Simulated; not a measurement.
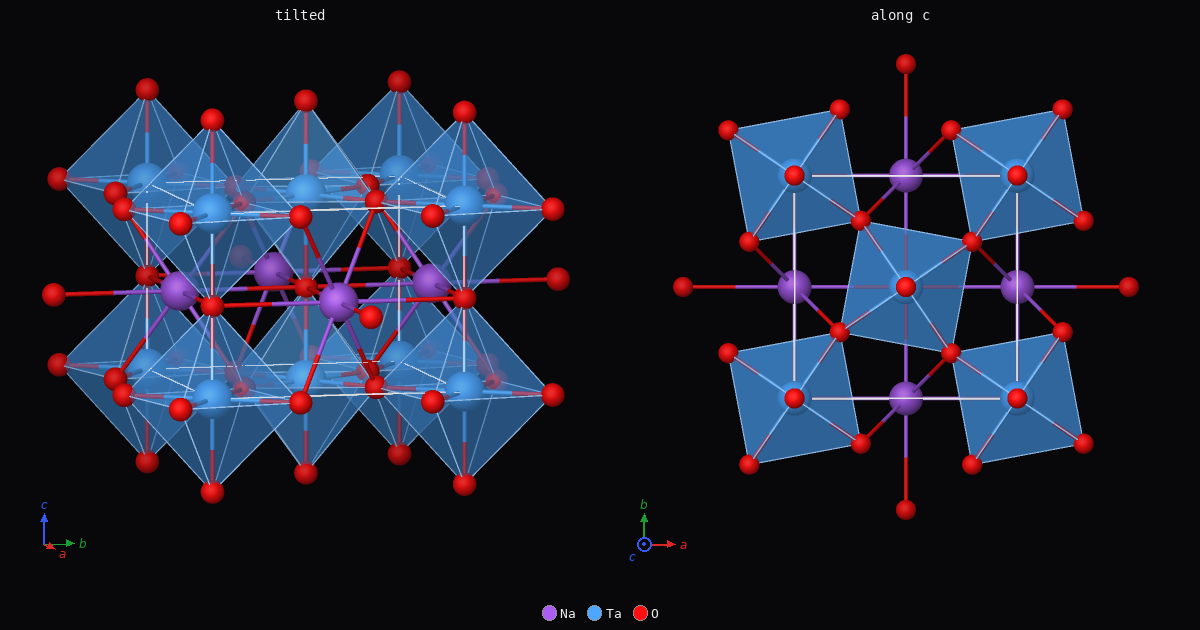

Drawn in the polyhedral manner and seen slightly off an axis and along the c axis. Thin lines show the conventional unit cell, with boundary atoms drawn in all their periodic places. Some atoms of the next cells are drawn as well. Cell: a = 5.54 Å, b = 5.54 Å, c = 3.98 Å, α = 90.00°, β = 90.00°, γ = 90.00°.

It derives from a structure as deposited in the Crystallography Open Database. Earlier steps of the study, as a rule a relaxation of our own, may have changed the cell and positions, so they can lie some per cent off the listed ones. An electronic-structure calculation with the program was run on it.

Characterise what is shown.

The material is NaTaO3. Space group P4/mbm (No. 127), lattice primitive tetragonal. With Z = 2, the cell contains 2 Na, 2 Ta, 6 O. The coordination, counted out to bonding distance, is Na 8, Ta 6 and O 4 to 6 (mean 4.7).

All computed values are from DFT PBE, scalar-relativistic, plane waves, PAW. Settings: a 420 eV plane-wave basis, k-point mesh 6×6×8, Gaussian smearing of 0.02 eV, no spin polarisation.

What is the electronic character?

A semiconductor at this level, with a gap of 2.34 eV, indirect.

What net charge does each kind of atom have (Bader)?

Na +0.89 e; Ta +2.93 e; O -1.27 e.

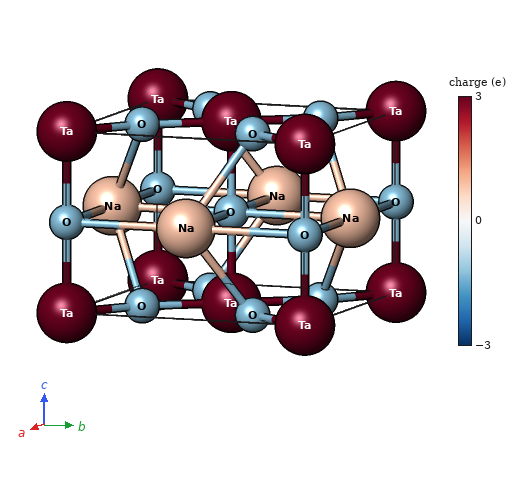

The atoms coloured by those charges. The run's cell of 10 atoms is drawn.

Is this the optimised geometry for these settings?

Yes. The largest force is 0.01 eV/Å. The pressure is 0.0 GPa, close to zero.

The PBE single point behind this (10 atoms in its input) took 5.8 min (wall time) on one thread of Intel Xeon at 2.5 GHz (Skylake/Cascade Lake), with a peak memory of 0.82 GiB. The command was `dft run input.yaml --threads 1 --pin off --max-ram 2560MiB --backend cpu --events-out ev --progress --plain --runs-dir out`. The host was shared with other jobs. The program was a development build.
